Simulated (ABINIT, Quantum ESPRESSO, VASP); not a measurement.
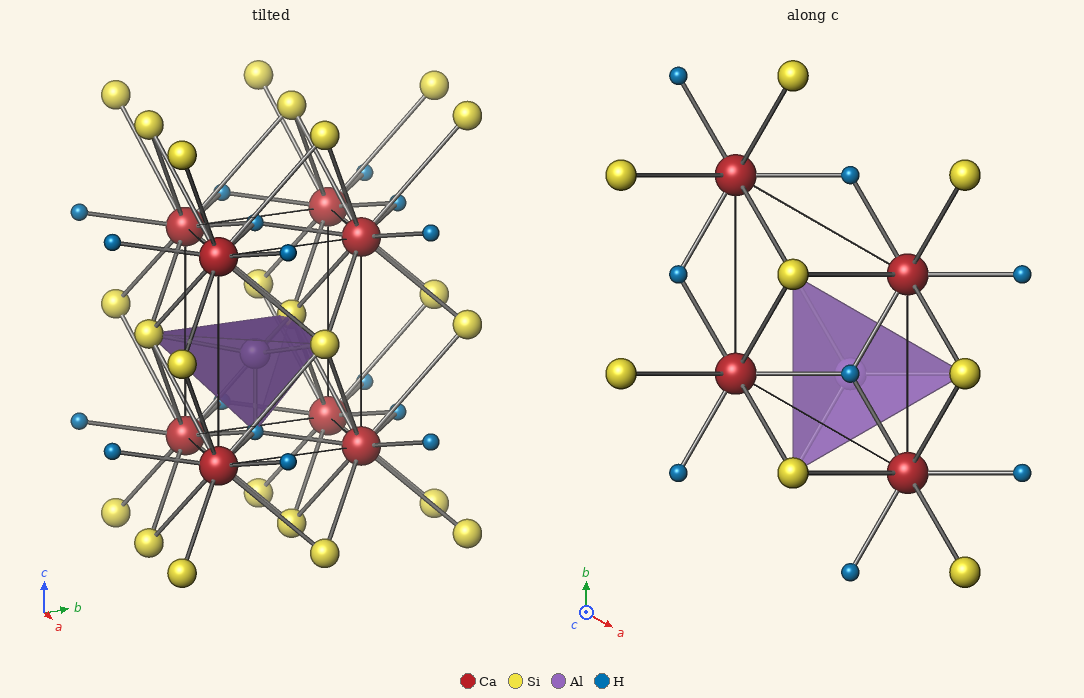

CaAlSiH, space group P3m1 (No. 156), a = 4.143 Å, b = 4.143 Å, c = 4.698 Å, α = 90.00°, β = 90.00°, γ = 120.00°. Structure drawing (polyhedral), viewed slightly off an axis and along the c axis. The lines enclose the conventional unit cell; boundary atoms appear with their images. A few atoms beyond the faces are included. The cell is a structure listed in the Materials Project. It needn't be the stable form of this composition.

One fixed geometry in three programs or potential sets. Alike in all runs: functional PBE; k mesh 8 × 8 × 6 on the run's cell of 4 atoms; occupations fermi-dirac, width 0.05 eV; no spin polarisation; no spin-orbit coupling.

```tsv
program	gap (eV)	pressure (GPa)
VASP (PBE potentials, release 64 Ca_sv, Si, Al, H)	0.37	0.0
Quantum ESPRESSO (SSSP 1.3 efficiency)	?	?
ABINIT (JTH PAW PBE v2.0)	0.38	-0.1
```

> Estimate the row of Quantum ESPRESSO (SSSP 1.3 efficiency).

A gap of 0.37 eV and a pressure of 0.0 GPa. The other rows span 0.37 to 0.38 eV and -0.1 to 0.0 GPa.

> Is this cell larger or smaller than the equilibrium cell of this functional?

Neither by much: all pressures given lie within 0.3 GPa of zero (-0.1 to 0.0 GPa), near the error of finite cutoffs.

Gaps are the least found on the k-mesh, which can miss the band edges. Plane-wave pressures hold the error of each finite cutoff.

Wall time with 4 atoms in the input: PBE single point in Quantum ESPRESSO, 77 s on one thread of Arm Neoverse V1. The hosts were shared with other jobs. The version of Quantum ESPRESSO was 7.5.
